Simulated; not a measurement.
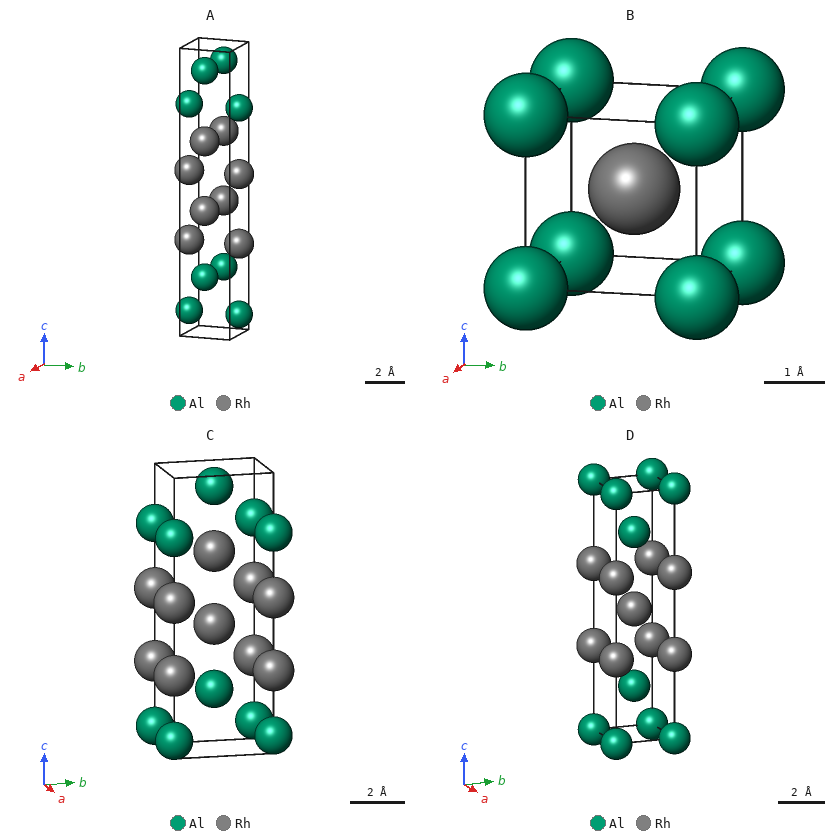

Four structures of AlRh, each relaxed to rest (conventional cells in solid outline, small ones repeated, each panel with its own scale). Method: DFT PBEsol, scalar-relativistic, plane waves, PAW, without spin polarisation.

**What are the structures shown?**

A: 8 atoms a cell on a primitive tetragonal lattice, P4/nmm; B: caesium chloride (CsCl, B2) type, Pm-3m; C: 8 atoms a cell on a primitive orthorhombic lattice, Pmmn; D: 6 atoms a cell on a primitive tetragonal lattice, P4/mmm.

**Which of these is lowest in energy, and how far above it do the others lie?**

B, then C (+734 meV/atom), D (+794 meV/atom) and A (+865 meV/atom), energies at zero smearing.

**Collect the results in a table.**

| panel | structure | E − E(lowest) (meV/atom) | volume (Å³/atom) | gap (eV) |
| --- | --- | --- | --- | --- |
| B | Pm-3m | 0 | 13.1 | metal |
| C | Pmmn | 734 | 14.3 | metal |
| D | P4/mmm | 794 | 14.4 | metal |
| A | P4/nmm | 865 | 14.5 | metal |

Some of these may be structure types tried for this composition rather than known phases, and the most stable form need not be among them. Gaps are taken on the k-mesh or band path of each run.

Wall times: PBEsol single point (2 atoms), 2 s on one thread; PBEsol cell relaxation (3 runs, 6 to 8 atoms), 43 s to 1.8 min each on 2 threads. They ran on Arm Neoverse V1 or Intel Xeon 6975P-C (Granite Rapids), where recorded. This isn't a like-for-like benchmark. Some hosts were shared with other jobs. The program was a development build.
